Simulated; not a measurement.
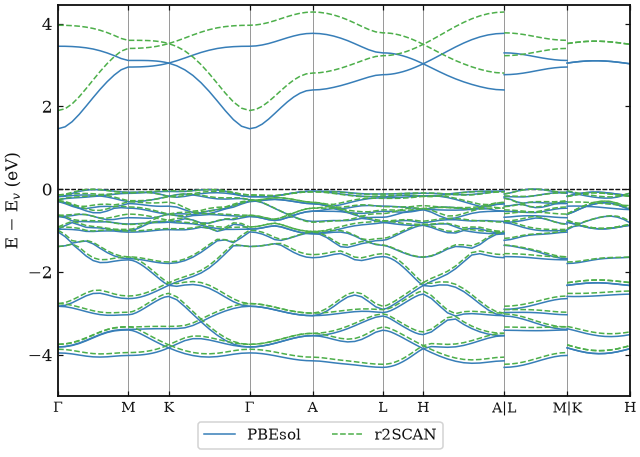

Band structures of SrBi2O6, space group P-31m (No. 162), 9 atoms in the cell (a = 5.541 Å, c = 5.340 Å (hexagonal axes)), by two methods on the same cell. Each is counted from its own valence-band top.

How do the methods compare?

Answer. PBEsol gives a gap of 1.46 eV along the path and r2SCAN gives a gap of 1.90 eV along the path. Over the top 3 filled bands the two differ by 0.02 eV on average.

Settings. PBEsol: built-in PAW, no spin polarisation, no spin-orbit coupling, 6×6×5 k mesh, 420 eV cutoff, Fermi-Dirac smearing of 0.05 eV. r2SCAN: built-in PAW, no spin polarisation, no spin-orbit coupling, 6×6×5 k mesh, 500 eV cutoff, Fermi-Dirac smearing of 0.05 eV.

Points of the k mesh that the path doesn't sample narrow the gap to 1.83 eV (r2SCAN) and 1.40 eV (PBEsol). Spin-orbit coupling is left out, which matters for Bi. The PAW data sets were made with another functional.

Wall time of the runs with 9 atoms in the input: PBEsol band structure, 14 s; r2SCAN band structure, 19 s. They ran on 4 threads of Intel Xeon at 2.7 GHz. This isn't a like-for-like benchmark. The hosts were shared, and the program was a development build.
